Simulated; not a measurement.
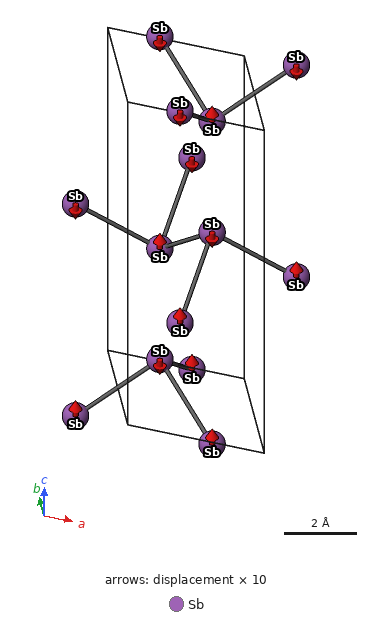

A relaxation of a crystal of Sb (a generated structure, set up in P6_3/mmc). The starting structure is drawn; red arrows show the displacements (the part carried along by the change of the cell is left out), magnified 10 times.

The picture is a ball-and-stick view of the cell of the calculation, seen from a free direction.

Case: N → Sb on all its sites, cell and atoms relaxed.

Computed with DFT PBE+D3(BJ), scalar-relativistic, plane waves, PAW. Settings: plane-wave cutoff 420 eV; k-point mesh 12 × 12 × 4; occupations gaussian; smearing width 0.1 eV; no spin polarisation; cell and atoms relaxed; force threshold 0.01 eV/Å; at most 60 steps.

> What happened in the run?

After 5 accepted moves (7 points after the start) the energy has fallen by 21.8 meV per cell of the calculation. The largest force component goes from 0.022 to 0.0008 eV/Å. Pressure: 0.18 GPa at the start and 0.01 GPa at the end. The line search rejected the trial step at point 2 of the run, counted from 0. The SCF was repeated once at an unchanged geometry on a basis and grid sized afresh for the cell, which shifted the energy by 1.3 meV per cell of the calculation at most. The largest moves relative to the cell, 0.051 Å, are those of Sb atoms. Cell: a = b 4.108 → 4.070 Å (−0.9 %), c 10.452 → 11.212 Å (+7.3 %). Volume +5.3 %. Among the contacts that change: Sb–Sb 2.880 → 2.872 Å. The space group stays P6_3/mmc (No. 194).

Time and hardware: the PBE+D3(BJ) cell relaxation behind this (4 atoms in its input) took 1.9 min of wall time on one thread of Intel Xeon Platinum 8488C (Sapphire Rapids), with a peak memory of 0.58 GiB. Command: `dft run input.yaml --threads 1 --pin off --max-ram 2560MiB --backend cpu --events-out ev --progress --plain --runs-dir out`. The host was shared, so the time is rough. The program was a development build.
